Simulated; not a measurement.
```
Ni O
1.0
     4.39175    0.00000    0.00000
     0.00000    4.39175    0.00000
     0.00000    0.00000    4.39175
Ni O
4 4
Direct
  0.00000 0.00000 0.00000
  0.50000 0.50000 0.00000
  0.50000 0.00000 0.50000
  0.00000 0.50000 0.50000
  0.50000 0.00000 0.00000
  0.00000 0.50000 0.00000
  0.00000 0.00000 0.50000
  0.50000 0.50000 0.50000
```

Space group Fm-3m; changed on purpose from its base cell (strain +0.050 along x and y, +0.050 along z, atoms carried along); computed pressure about −16 GPa in this cell; spin-polarised.

Computed with DFT PBE, scalar-relativistic, plane waves, PAW.

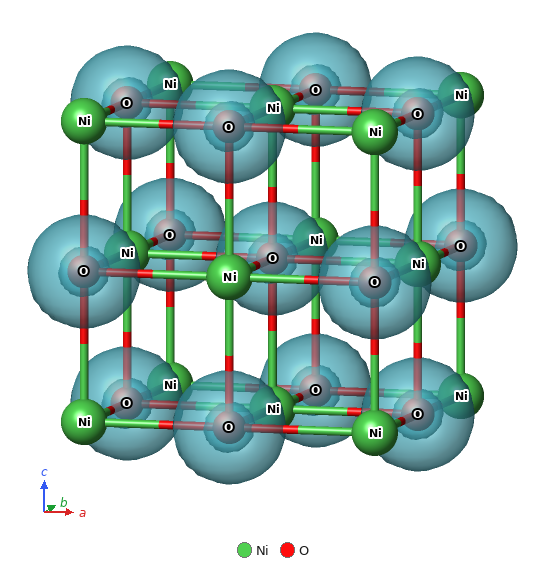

NiO. Isosurface of the electron localisation function at 0.7 (cyan), seen slightly off an axis. Core shells and regions of very low density are left out. Sticks mark near contacts.

Core electrons are frozen (PAW), and the valence fields are smoothed inside the atomic spheres.

Q: Describe the localisation domains.

A: The ELF exceeds this value in four regions wrapped around O (the valence shell of each), counted in one cell of 8 atoms. Regions shared between cells count once. Along the contacts the grid gives the following. Ni–O (2.20 Å): the ELF peaks at about 0.80 in the valence shell of O, 0.6 Å from its nucleus, and is about 0.15 at the midpoint: no localised pair shows between them.

Q: How are the moments arranged in this solution?

A: Parallel moments, as they must be, since the calculation's own cell holds one magnetic site; site moments Ni: +1.6 μB (×4) in one cell of 8 atoms, with smaller moments on O (up to +0.33 μB).

Q: Does the calculation give a band gap?

A: It has no gap at the Fermi level in this calculation; for some compounds with open d or f shells that is a failure of the functional, or of the magnetic order tried, and not a property.

Cost: the PBE single point behind this (2 atoms in its input) needed 48 s on one thread of Intel Xeon at 2.5 GHz (Skylake/Cascade Lake), with a peak memory of 0.45 GiB. Command: `dft run input.yaml --threads 1 --pin off --max-ram 2560MiB --backend cpu --events-out ev --progress --plain --runs-dir out`. The host was shared, and the program was a development build.
